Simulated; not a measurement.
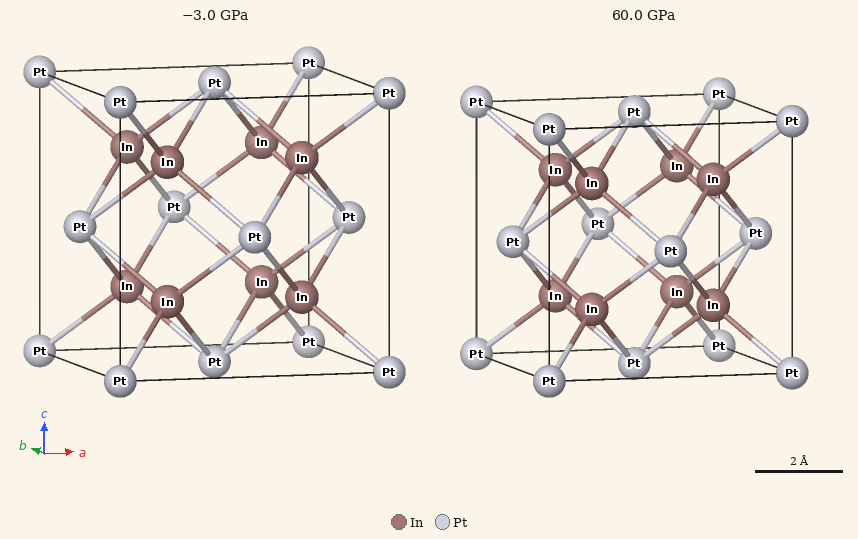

Solid In2Pt (set up in Fm-3m), relaxed (cell and atoms) at several target pressures. The picture shows the first and the last member. A ball-and-stick model of the conventional cell (4 times the calculation's cell), seen slightly off an axis. Lengths and directions refer to the drawn axes.

Computed with an electronic-structure code: DFT r2SCAN, scalar-relativistic, plane waves, PAW. Settings: plane-wave cutoff 500 eV; k-point mesh 12 × 12 × 12; occupations gaussian; smearing width 0.1 eV; no spin polarisation; cell and atoms relaxed; force threshold 0.008 eV/Å.

```json
{"pressure (GPa)": "−3.0", "volume (Å³/atom)": "22.561", "a (Å)": "6.469"}
{"pressure (GPa)": "0.0", "volume (Å³/atom)": "21.890", "a (Å)": "6.404"}
{"pressure (GPa)": "3.0", "volume (Å³/atom)": "?", "a (Å)": "?"}
{"pressure (GPa)": "8.0", "volume (Å³/atom)": "20.551", "a (Å)": "6.271"}
{"pressure (GPa)": "15.0", "volume (Å³/atom)": "19.688", "a (Å)": "6.182"}
{"pressure (GPa)": "30.0", "volume (Å³/atom)": "18.340", "a (Å)": "6.038"}
{"pressure (GPa)": "60.0", "volume (Å³/atom)": "16.603", "a (Å)": "5.841"}
```

**Estimate the missing row from the others, and compare with the calculation.**

Murnaghan's form V = V₀(1 + B′P/B₀)^(−1/B′), with V₀ = 21.890 Å³ from the row at zero pressure, fits the other rows with B₀ = 110 GPa and B′ = 4.48 (largest miss 0.025 Å³). At 3.0 GPa it gives 21.890 × (1 + 4.48 × 3.0/110)^(−1/4.48) = 21.334 Å³ per atom. The calculation gives 21.327 Å³/atom (a = 6.349 Å). The estimate is 0.007 Å³/atom too high. From the first member to the last: In–Pt 2.801 → 2.529 Å.

The whole series:

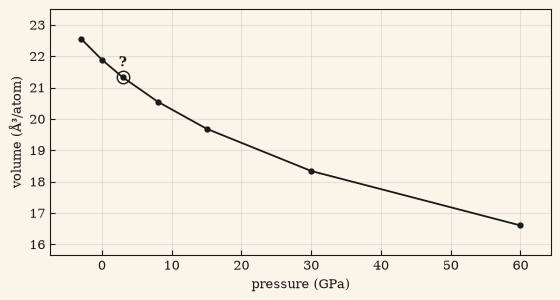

Timing: 7 of the runs behind this (inputs of 3 atoms) took 69 to 90 s of wall time each (median 76 s), on one thread of Arm Neoverse V1 (where recorded). Among them: r2SCAN cell relaxation, 90 s. Launch command of the longest: `dft run input.yaml --threads 1 --pin off --max-ram 2560MiB --backend cpu --events-out ev --progress --plain --runs-dir out`. Some hosts were shared, so the times are rough. The program was a development build.
